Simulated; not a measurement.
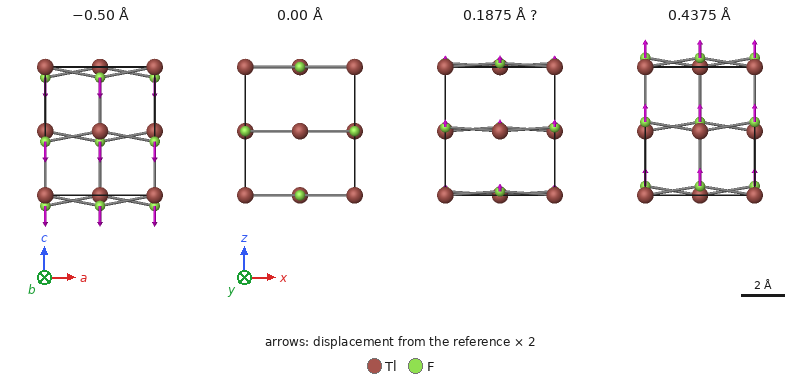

Energy scan for a crystal of TlF (Fmmm), in which the whole F sublattice is shifted rigidly, along Cartesian [0 0 1], all else fixed. The picture is a ball-and-stick view of the conventional cell (4 times the calculation's cell), seen along the b axis. Purple arrows: displacements from the reference. Lengths and directions refer to the drawn axes.

Theory: DFT LDA, scalar-relativistic, plane waves, PAW. Set-up: plane-wave cutoff 420 eV; k-point mesh 8 × 8 × 8; occupations gaussian; smearing width 0.05 eV; no spin polarisation. Energies (free energies at the smearing named) are counted from the cell as listed in its source, which wasn't relaxed.

```tsv
displacement (Å)	ΔE (meV/cell)
−0.5000	−37.3
−0.2500	−15.8
0.0000	0.0
0.0625	−1.1
0.1250	−4.3
0.1875	?
0.3125	−22.8
0.3750	−29.5
0.4375	−34.9
```

Estimate the missing energy from the other rows, and compare with the calculation.

A straight line between the two neighbours gives −10.5 meV/cell. A cubic through the four nearest rows (0.0625, 0.1250, 0.3125, 0.3750) gives, with Lagrange weights, (−0.3000)(−1.1) + (1.0000)(−4.3) + (0.5000)(−22.8) + (−0.2000)(−29.5) = −9.5 meV/cell. The calculation gives −9.4 meV/cell, so the cubic is 0.1 meV/cell too low and the straight line 1.1 meV/cell too low, as the curve bends downwards here.

The whole profile:

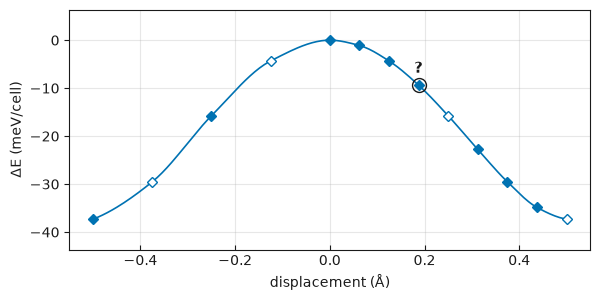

Time and hardware: 7 of the runs behind this (LDA single point; inputs of 2 atoms) took 3.1 to 7 s of wall time each (median 5 s), on one thread of Arm Neoverse V1. Launch command: `dft run input.yaml --threads 1 --pin off --max-ram 2560MiB --backend cpu --events-out ev --progress --plain --runs-dir out`. The hosts were shared, and the program was a development build.
